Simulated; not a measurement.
## Electronic structure of SiC in real space

```xyz
4
Lattice="3.0919 0.0000 0.0000 -1.5460 2.6777 0.0000 0.0000 0.0000 5.0743" Properties=species:S:1:pos:R:3 pbc="T T T"
Si    0.0000    1.7851    2.5350
Si    1.5460    0.8926    5.0722
C     0.0000    1.7851    4.4421
C     1.5460    0.8926    1.9050
```

Space group P6₃mc; a cell that goes back to a database of computed crystals (as listed there, or changed since), not necessarily the ambient phase; started from the database structure prototype, which need not be the ambient phase.

All numbers below come from DFT, PBE, plane waves, PAW.

In a PAW calculation such maps are meaningful between the atoms, not at the nuclei.

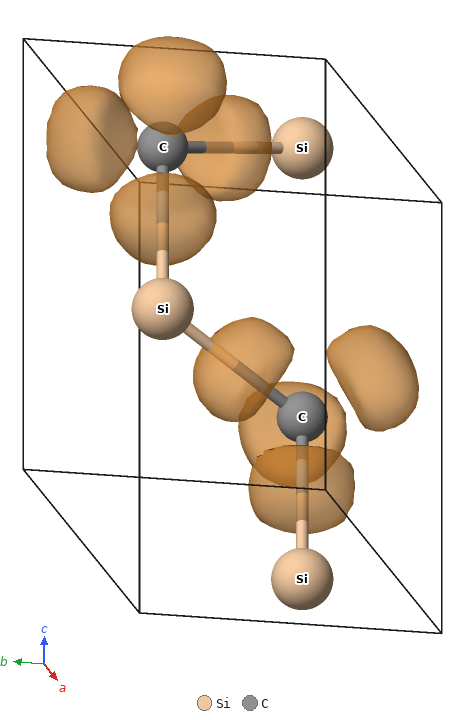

Figure 1. Isosurface of the electron localisation function at 0.8 (orange), seen at an oblique angle. Only the valence region is drawn (cores and ρ < 0.01 e/Å³ removed). Sticks mark near contacts.

Question: Where are the electrons localised?

Answer: The surface consists of eight regions between bonded C–Si atoms (shared pairs), counted in one cell of 4 atoms. Regions shared between cells count once.


Si–C (1.89 Å): the ELF peaks at about 0.95 between the atoms: a covalent bond.

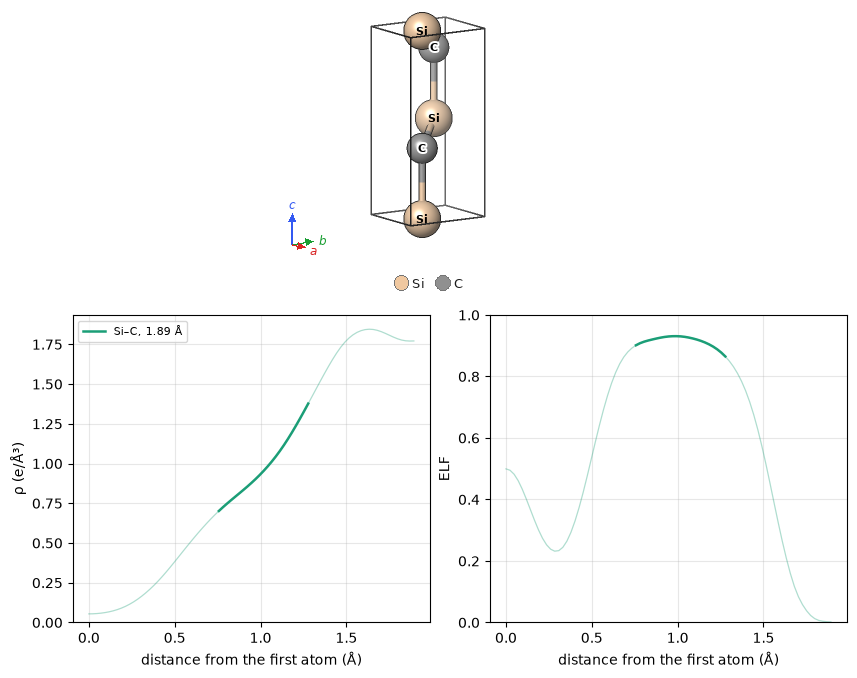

Figure 2. Valence pseudo-density and electron localisation function along straight lines between neighbouring atoms. Thin, pale parts lie inside the atomic spheres. The structure is drawn too.

Question: What kind of bonding do the profiles show?

Answer: Si–C (1.89 Å): ρ is about 0.88 e/Å³ halfway; the ELF peaks at about 0.95 between the atoms: localised, covalent bonding.

Question: Does the calculation make it a metal, or give it a gap?

Answer: It is gapped, with a Kohn–Sham gap of 2.3 eV on the k-point mesh (the band edges may lie off the mesh, which would make the gap smaller).

Time and hardware: the PBE relaxation behind this (4 atoms in its input) needed 12 s of wall time on 2 threads of AMD EPYC 7R13 (Zen 3), with a peak memory of 0.42 GiB. Command: `dft run input.yaml --threads 2 --pin off --max-ram 2211MiB --backend cpu --events-out ev --progress --plain --runs-dir out`. The host was shared with other jobs. The program was a development build.
